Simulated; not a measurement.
```yaml
crystal:
  lattice:
    - [0.00000, 0.00000, 3.27491]
    - [0.00000, -6.58244, 0.00000]
    - [13.16488, 0.00000, -0.32749]
  atoms:
    - { symbol: Si, position: [0.04420, 0.36592, 0.94204] }
    - { symbol: Si, position: [0.99420, 0.36592, 0.44204] }
    - { symbol: Si, position: [0.98080, 0.63408, 0.30796] }
    - { symbol: Si, position: [0.03080, 0.63408, 0.80796] }
    - { symbol: Si, position: [0.96920, 0.13408, 0.19204] }
    - { symbol: Si, position: [0.01920, 0.13408, 0.69204] }
    - { symbol: Si, position: [0.95580, 0.86592, 0.05796] }
    - { symbol: Si, position: [0.00580, 0.86592, 0.55796] }
    - { symbol: W, position: [0.96250, 0.50000, 0.12500] }
    - { symbol: W, position: [0.01250, 0.50000, 0.62500] }
    - { symbol: W, position: [0.98750, 0.00000, 0.37500] }
    - { symbol: W, position: [0.03750, 0.00000, 0.87500] }
    - { symbol: W, position: [0.47049, 0.84014, 0.20493] }
    - { symbol: W, position: [0.52049, 0.84014, 0.70493] }
    - { symbol: W, position: [0.45451, 0.15986, 0.04507] }
    - { symbol: W, position: [0.50451, 0.15986, 0.54507] }
    - { symbol: W, position: [0.54549, 0.65986, 0.95493] }
    - { symbol: W, position: [0.49549, 0.65986, 0.45493] }
    - { symbol: W, position: [0.47951, 0.34014, 0.29507] }
    - { symbol: W, position: [0.52951, 0.34014, 0.79507] }
```

Space group P2₁; a cell that goes back to a database of computed crystals (as listed there, or changed since), not necessarily the ambient phase; not relaxed (largest force 2.0 eV/Å).

Computed with an electronic-structure code, DFT PBEsol, scalar-relativistic, plane waves, PAW.

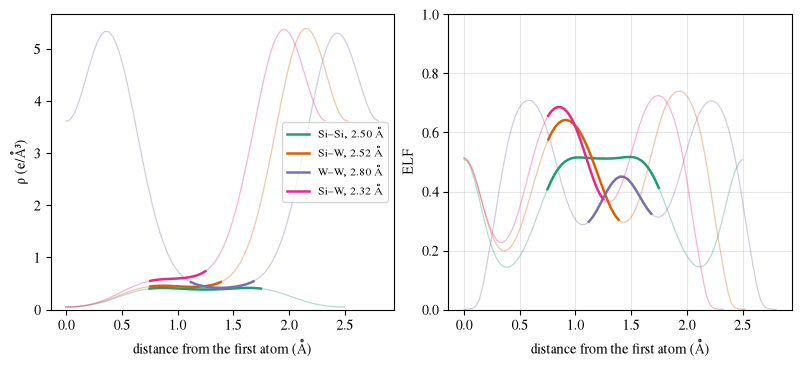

Si2W3. Valence charge density (pseudo) and ELF along straight lines between neighbouring atoms. Thin, pale parts lie inside the atomic spheres.

The density is the valence pseudo-density of a PAW calculation; it isn't the true density close to the nuclei.

Compare the contacts.

Si–Si (2.50 Å): ρ is about 0.38 e/Å³ halfway; the ELF peaks at about 0.50 in the valence shell of Si, 1.0 Å from its nucleus, and is about 0.50 at the midpoint.
Si–W (2.52 Å): the density is about 0.45 e/Å³ at the midpoint; the ELF peaks at about 0.65 in the valence shell of Si, 0.9 Å from its nucleus, and is about 0.40 at the midpoint.
W–W (2.80 Å): the density is about 0.42 e/Å³ at the midpoint; the ELF is about 0.45 at the midpoint.
Si–W (2.32 Å): the density is about 0.65 e/Å³ at the midpoint; the ELF peaks at about 0.70 in the valence shell of Si, 0.8 Å from its nucleus, and is about 0.45 at the midpoint.

The PBEsol single point behind this (20 atoms in its input) took 2.1 min of wall time on 2 threads of Intel Xeon Platinum 8375C (Ice Lake), with a peak memory of 1.9 GiB. Launch command: `dft run input.yaml --threads 2 --pin off --max-ram 5120MiB --backend cpu --events-out ev --progress --plain --runs-dir out`. The host was shared with other jobs. The program was a development build.
